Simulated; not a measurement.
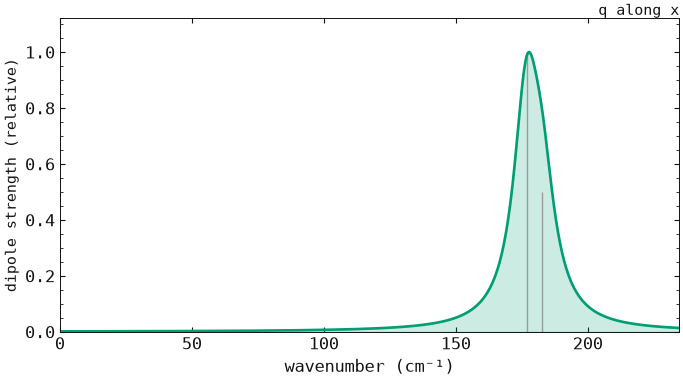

Method: optical phonons of an insulator on the approach to the zone centre along x, y and z with the field of polar modes, imaginary frequencies are negative; plane waves with PAW datasets. Level: LDA, no spin polarisation.

wave cutoff 420 eV; k mesh 8×8×8; occupations fixed; pressure 12 GPa.

The given structure:
```cif
data_structure
_symmetry_space_group_name_H-M 'P 1'
_symmetry_Int_Tables_number 1
_cell_length_a 4.2274
_cell_length_b 4.2274
_cell_length_c 4.2274
_cell_angle_alpha 60.000
_cell_angle_beta 60.000
_cell_angle_gamma 60.000
_cell_volume 53.42
loop_
_atom_site_label
_atom_site_type_symbol
_atom_site_fract_x
_atom_site_fract_y
_atom_site_fract_z
_atom_site_occupancy
Ag1 Ag 0.00000 0.00000 0.00000 1
I1 I 0.75000 0.75000 0.75000 1
```

**Figure.** Polar optical modes, transverse and longitudinal, approaching the zone centre along x for AgI, space group F-43m (No. 216). Lines are broadened by Lorentzians of 12 cm⁻¹ full width; the spectrum is scaled to its strongest line.

The transverse (TO, twofold) lines lie at 176.8 and the longitudinal (LO) ones at 182.7 cm⁻¹, the same along x, y and z by the cubic symmetry.

Keep in mind: response not fully shown to be converged on the k mesh.

Time and hardware: the LDA phonon run behind this needed 3 min on one thread (processor not recorded). Command: `dft run input.yaml --threads 1 --pin off --max-ram 1228MiB --backend cpu --events-out ev --progress --plain --runs-dir out`. The program was a development build.
